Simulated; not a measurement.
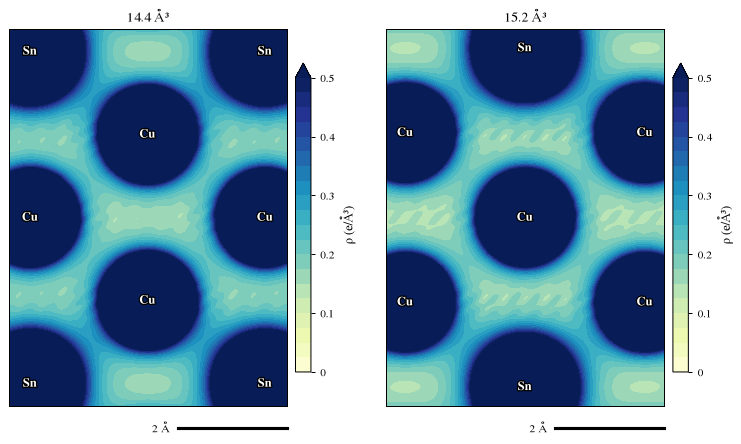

Cu₃Sn. The valence pseudo-density of cells scaled evenly to different volumes (given per atom above each panel), on the (011̄) plane of each (indices in the axes of the cell below), at one length scale and on one colour scale.

A structure from a database of computed crystals, not necessarily the ambient phase.

The calculation used Kohn-Sham DFT of a periodic cell, r2SCAN, built-in PAW.

The density is the valence pseudo-density of a PAW calculation; it isn't the true density close to the nuclei.

The largest cell:

```xyz
4
Lattice="0.0000 3.1236 3.1236 3.1236 0.0000 3.1236 3.1236 3.1236 0.0000" Properties=species:S:1:pos:R:3 pbc="T T T"
Sn    0.0000    0.0000    0.0000
Cu    1.5618    1.5618    1.5618
Cu    4.6854    4.6854    4.6854
Cu    3.1236    3.1236    3.1236
```

| volume (Å³/atom) | Cu–Cu contact in the plane (Å) | ρ at its midpoint (e/Å³) | pressure (GPa) | 
| --- | --- | --- | --- |
| 14.36 | 2.652 | 0.222 | −2.4 | 
| 14.95 | 2.688 | ? | ? | 
| 15.24 | 2.705 | 0.202 | −8.1 | 

Q: Estimate the missing row, and compare with the calculation.

A: Over the known rows ln ρ falls by 1.78 per Å of Cu–Cu distance (the line through the two), which gives 0.208 e/Å³ at 2.688 Å; the calculation gives 0.208 e/Å³. For the pressure, a straight line in volume between the neighbouring rows gives −6.2 GPa; the calculation gives −6.4.

Timing: 3 timed runs behind this (r2SCAN single point; inputs of 4 atoms) took 5.9 to 6.7 s of wall time each, on 2 threads of Arm Neoverse V2. Launch command: `dft run input.yaml --threads 2 --pin off --max-ram 5632MiB --backend cpu --events-out ev --progress --plain --runs-dir out`. The hosts were shared, so the times are rough. The program was a development build.
